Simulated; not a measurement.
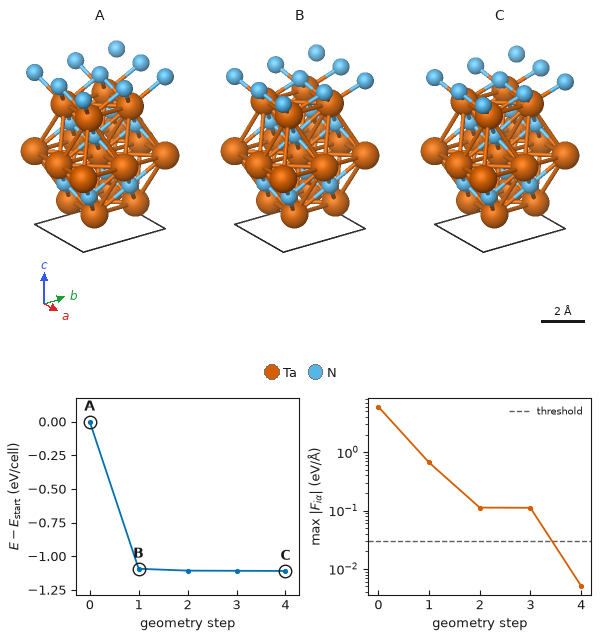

Frames of a constrained relaxation of a slab of composition TaN (cut from the Fm-3m phase), marked on the history of the run. Style: ball-and-stick. Shown: the 2 × 2 repeat of the cell, outlined in the plane, without the vacuum, slightly off an axis.

Case: clean slab, lower half held. The slab is the (1 1 1) face of TaN. 3 atoms are held fixed.

Theory: DFT r2SCAN, scalar-relativistic, plane waves, PAW. (plane-wave cutoff 500 eV; k-point mesh 9 × 9 × 1; occupations gaussian; smearing width 0.1 eV; no spin polarisation; dipole correction; atoms relaxed in a fixed cell; force threshold 0.03 eV/Å; at most 70 steps)

What happens along the run?

Answer. The largest move is that of an N atom, 0.25 Å along the normal (−c). Largest moves by element: N 0.25 Å, Ta 0.13 Å. The cell stays as it was. Some distances before and after: N–Ta 2.198 → 2.005 Å, Ta–Ta 3.109 → 3.212 Å, N–Ta 2.198 → 2.268 Å. Among the angles between lasting bonds that change: Ta–N–Ta 90.0° → 101.7°, Ta–N–Ta 90.0° → 86.5°, Ta–N–Ta 180.0° → 177.8°. The energy falls by 1.109 eV per cell of the calculation in 4 geometry steps. The largest force component left free by the constraints goes from 6 to 0.0051 eV/Å. Cost: 75 s on 2 threads of AMD EPYC 7R43 64-Core Processor (Zen 3), on a shared host, peak memory 0.89 GiB. From step 0 to 1: an N atom moves most (0.19 Å), energy −1.093 eV per cell of the calculation. From step 1 to 4: an N atom moves most (0.06 Å), energy −16.2 meV per cell of the calculation.

| step | E − E(0), meV/atom | largest force component, eV/Å |
| --- | --- | --- |
| 0 | 0.00 | 6.0166 |
| 1 | -182.13 | 0.6662 |
| 2 | -184.42 | 0.1122 |
| 3 | -184.64 | 0.1114 |
| 4 | -184.82 | 0.0051 |
